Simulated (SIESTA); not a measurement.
**WS2: 7 runs along one coordinate**

System: WS2 (R3m, 3 atoms in the cell).
Method: Kohn-Sham DFT of a periodic cell, LDA, PseudoDojo 0.4 standard, converted to PSML, no spin polarisation (SIESTA 5.4.2).

The 7 runs differ only in the geometry, by an even scaling of the cell at fixed fractional positions. The structure derives from an entry of the Crystallography Open Database.

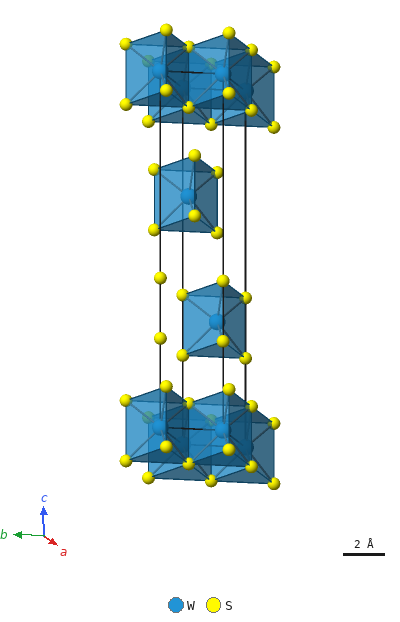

Figure 1. The structure of run 4 (polyhedral view of the cell 3 times as large as that of the calculation, set on its symmetry axes, seen at an oblique angle; polyhedra are completed across the faces of the cell). An atom can appear more than once, as a periodic image.

### Input of run 4
```
SystemName                      Tungstenite
SystemLabel                     WS2
NumberOfSpecies                 2
NumberOfAtoms                   3
%block ChemicalSpeciesLabel
  1  74 W
  2  16 S
%endblock ChemicalSpeciesLabel

LatticeConstant                 1.0 Ang
%block LatticeVectors
     1.5790000000     0.9116360751     6.1633333333
    -1.5790000000     0.9116360751     6.1633333333
     0.0000000000    -1.8232721501     6.1633333333
%endblock LatticeVectors
AtomicCoordinatesFormat         Fractional
%block AtomicCoordinatesAndAtomicSpecies
     0.0000000000     0.0000000000     0.0000000000  1  W
     0.5810000000     0.5810000000     0.5810000000  2  S
     0.7503000000     0.7503000000     0.7503000000  2  S
%endblock AtomicCoordinatesAndAtomicSpecies

%block kgrid.MonkhorstPack
   10   0   0  0.0
    0  10   0  0.0
    0   0  10  0.0
%endblock kgrid.MonkhorstPack
XC.Functional                   LDA
XC.Authors                      PW92
PAO.BasisSize                   DZP
PAO.EnergyShift                 0.003 Ry
Mesh.Cutoff                     800 Ry
OccupationFunction              FD
ElectronicTemperature           0.05 eV
MaxSCFIterations                120
SCF.MustConverge                false
SCF.Mixer.Method                Pulay
SCF.Mixer.Weight                0.25
SCF.Mixer.History               8
SCF.DM.Tolerance                5.0e-05
SCF.H.Tolerance                 1.0e-03 eV
WriteForces                     true
Charge.Mulliken                 end
BandLinesScale                  ReciprocalLatticeVectors
%block BandLines
    1    0.000000   0.000000   0.000000  \Gamma
   13    0.500000   0.000000   0.000000  L
    8    0.500000   0.181252  -0.181252  B1
    1    0.818748   0.500000   0.181252  B
   14    0.500000   0.500000   0.500000  Z
    6    0.000000   0.000000   0.000000  \Gamma
   15    0.340626   0.000000  -0.340626  X
    1    0.659374   0.340626   0.000000  Q
    7    0.500000   0.500000   0.000000  F
    2    0.659374   0.659374   0.181252  P1
   12    0.500000   0.500000   0.500000  Z
    1    0.500000   0.000000   0.000000  L
    4    0.818748   0.340626   0.340626  P
%endblock BandLines
%block PAO.Basis
  W 5
  n=5 0 2
    3.045 0.000
  n=6 0 2
    7.565 0.000
  n=5 1 2
    3.655 0.000
  n=6 1 1
    7.565
  n=5 2 2
    6.615 0.000
%endblock PAO.Basis
```

Command:
```bash
siesta WS2.fdf > WS2.out 2>&1
```

Run 5 has the same physical settings and fractional positions; its lattice vectors (Å) are:
```
   1.589457    0.917674    6.204151
  -1.589457    0.917674    6.204151
   0.000000   -1.835347    6.204151
```

### Results, with one run withheld

| run | volume per atom (Å³) | free energy per atom, from the lowest run given (meV) | pressure (GPa) | gap on the mesh (eV) |
| --- | --- | --- | --- | --- |
| 1 | 16.679 | 32.35 | 11.33 | 1.00 |
| 2 | 17.034 | 12.37 | 6.80 | 1.03 |
| 3 | 17.389 | 1.91 | 2.73 | 1.05 |
| 4 | 17.744 | 0.00 | −0.93 | 1.06 |
| 5 | 18.099 | ? | ? | ? |
| 6 | 18.454 | 18.40 | −7.14 | 1.09 |
| 7 | 18.809 | 37.20 | −9.77 | 1.10 |

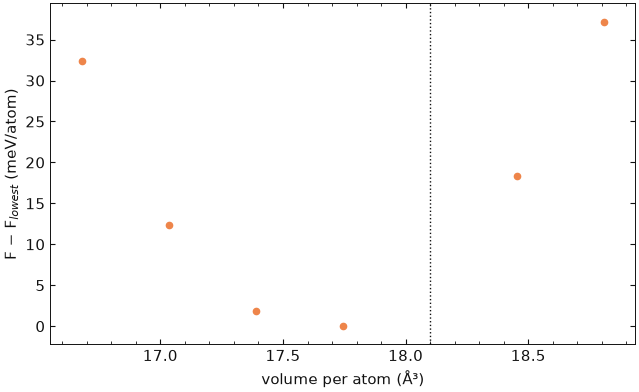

Figure 2. Free energy per atom of the runs given; the dotted line marks run 5.

Fit the runs given and predict run 5.

A cubic polynomial in V^(−2/3) (the Birch–Murnaghan form), fitted to the 6 runs given, misses them by under 0.01 meV per atom. With x = V^(−2/3) − 0.14747 Å⁻², it reads F = −0.26941 − 94.332 x + 1.007e+06 x² + 1.3749e+06 x³ (meV per atom). At run 5 it gives 5.76 meV per atom, and the run itself gives 5.76. The slope of the fit gives a pressure −dF/dV of −4.21 GPa there, and the run prints −4.20 GPa. The fit has its minimum at 17.650 Å³ per atom, where V d²F/dV² gives 177 GPa. Cell shape and fractional positions are held, so this is the stiffness under even scaling; the relaxed bulk modulus wasn't computed and can be far lower in a crystal of layers, chains or molecules like this one. The gap on the mesh goes, without turning, from 1.00 eV in run 1 to 1.10 eV in run 7; run 5 has 1.08 eV. These are gaps of this functional on this mesh, which can miss the band edges; they aren't the measured gap.

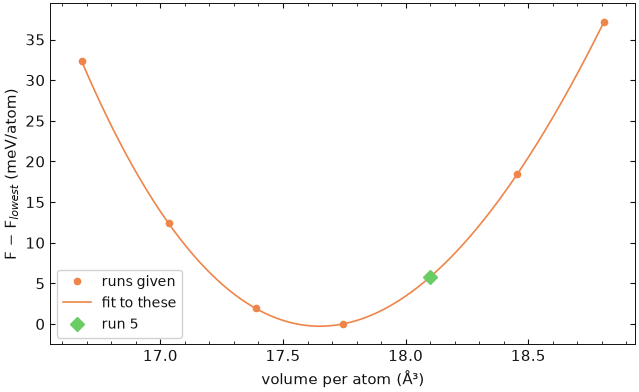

Figure 3. The fit and the withheld run.

### Some lines of the output (run 5)
```
[...]
outcell: Cell volume (Ang**3)        :     54.2964
stepf: Fermi-Dirac step function
siesta: Etot    =     -2664.522249
siesta: FreeEng =     -2664.522249
        iscf     Eharris(eV)        E_KS(eV)     FreeEng(eV)     dDmax    Ef(eV) dHmax(eV)
siesta: E_KS(eV) =            -2669.5949
siesta: E_KS - E_eggbox =     -2669.5949
siesta: Etot    =     -2669.594902
siesta: FreeEng =     -2669.594903
siesta:         Fermi =      -4.292378
siesta: Cell volume =         54.296359 Ang**3
    Orbital volume contribution        =           2.293041 eV
```

Notes: Points of doubt noted for this run: mulliken charges mean little with such far-reaching orbitals. Spin–orbit coupling is left out, which matters for W. With a small basis of atomic orbitals these values can differ much from converged plane-wave results.

Wall times with 3 atoms in the input, where recorded: LDA single point (5 runs), 3.3 to 3.7 min each; LDA band structure, 3.7 min. They ran on one thread of Arm Neoverse V1. Launch command of the longest: `siesta < WS2.fdf > WS2.out 2>&1`. The times give a sense of scale, and aren't a controlled comparison. The hosts were shared with other jobs, which can slow a run.
